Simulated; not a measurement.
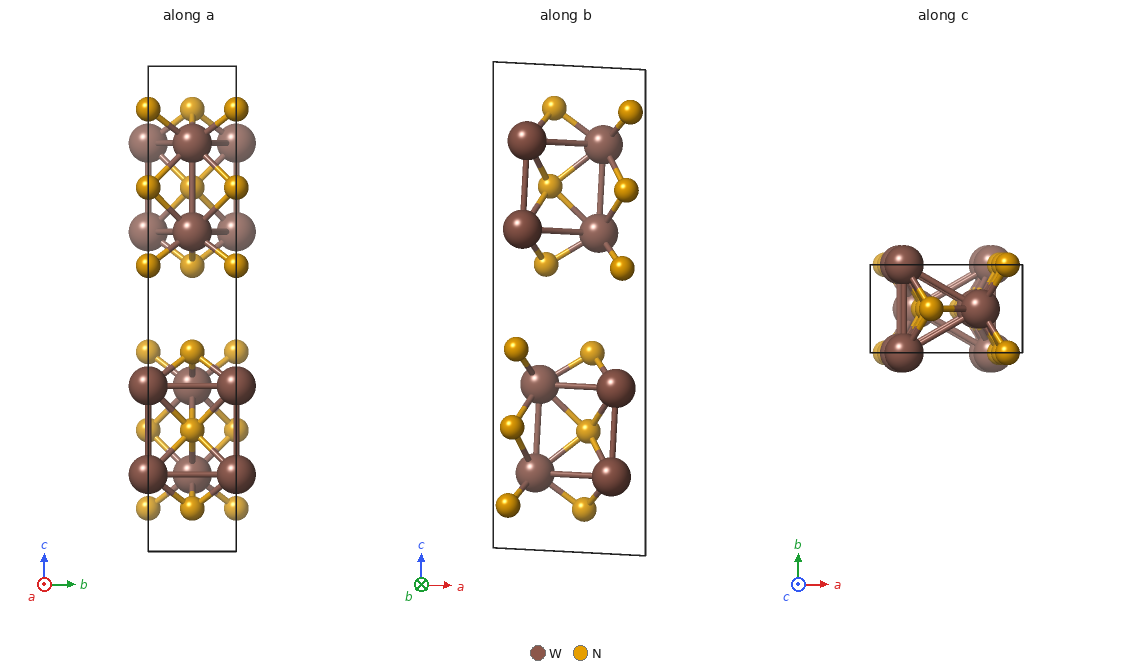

Structure drawing (ball-and-stick), viewed along the a axis, along the b axis and along the c axis. Thin lines show the conventional unit cell, with boundary atoms drawn in all their periodic places.

### Formula?

W2N3. The cell holds 8 W, 12 N, counting shared atoms by their share.

### What kind of lattice is this?

Base-centred monoclinic.

### Which of the 230 space groups is it?

C2/m (No. 12), with W on 4i, W on 4i, N on 4i, N on 4i and N on 4i.

### How do the bonded atoms link up through the crystal?

The bonds build W2N3 layers parallel to (001).

The model was built from a structure listed in the Materials Project. The cell was then strained or its atoms displaced on purpose. It was run through an electronic-structure code as a DFT input.

A run of the PBEsol single point behind this (10 atoms in its input) took 22 s on 2 threads of Intel Xeon at 2.8 GHz (Skylake/Cascade Lake), with a peak memory of 0.98 GiB. The host was shared, so the time is rough. The program was a development build.
